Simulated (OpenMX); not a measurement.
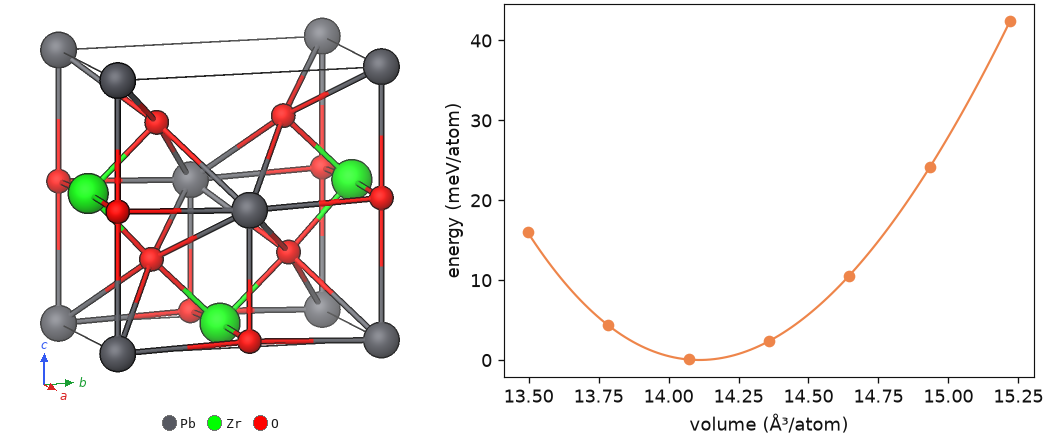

The plot gives the computed energy against volume for ZrPbO₃, space group Amm2 (No. 38). The conventional cell is drawn beside the plot.

Structure:
```yaml
crystal:
  lattice:
    - [4.13400, 0.00000, 0.00000]
    - [0.00000, 2.94500, 2.94850]
    - [0.00000, -2.94500, 2.94850]
  atoms:
    - { symbol: Pb, position: [0.00000, 0.00000, 0.00000] }
    - { symbol: Zr, position: [0.50000, 0.53100, 0.53100] }
    - { symbol: O, position: [0.00000, 0.52000, 0.52000] }
    - { symbol: O, position: [0.50000, 0.03800, 0.51800] }
    - { symbol: O, position: [0.50000, 0.51800, 0.03800] }
```

Method: DFT in numerical atomic orbitals with pseudopotentials, no spin polarisation; energies at scaled volumes of the given cell, shape and fractions fixed, counted from the fit's minimum, third-order Birch-Murnaghan fit (OpenMX 3.8.5). Level: LDA.

- k mesh: 7×7×7
- occupations: Fermi–Dirac
- smearing width: 0.05 eV
- potentials: OpenMX 2013 LDA set
- program settings: basis standard, basis files Pb Pb8.0-s3p2d2f1, basis files Zr Zr7.0-s3p2d2, basis files O O6.0-s2p2d1, grid cutoff 6802.85 eV

**How stiff is the solid, and where is its volume at rest?**

A third-order Birch–Murnaghan fit gives V0 = 14.11 Å³/atom, B0 = 178 GPa and B′ = 4.3.

Note: few d functions beyond semicore; spin-orbit coupling left out, heavy elements; the atomic fractions, and in a volume scan the shape, are frozen while scaling, which makes layered, chain and framework solids too stiff.

Run times: 7 of the runs behind this (LDA single point; inputs of 5 atoms) needed 4.5 to 5.1 min of wall time each (median 4.7 min), on one thread of Arm Neoverse V1. Launch command: `openmx ZrPbO3.dat -nt 1 > ZrPbO3.std`. The hosts were shared, so the times are rough.
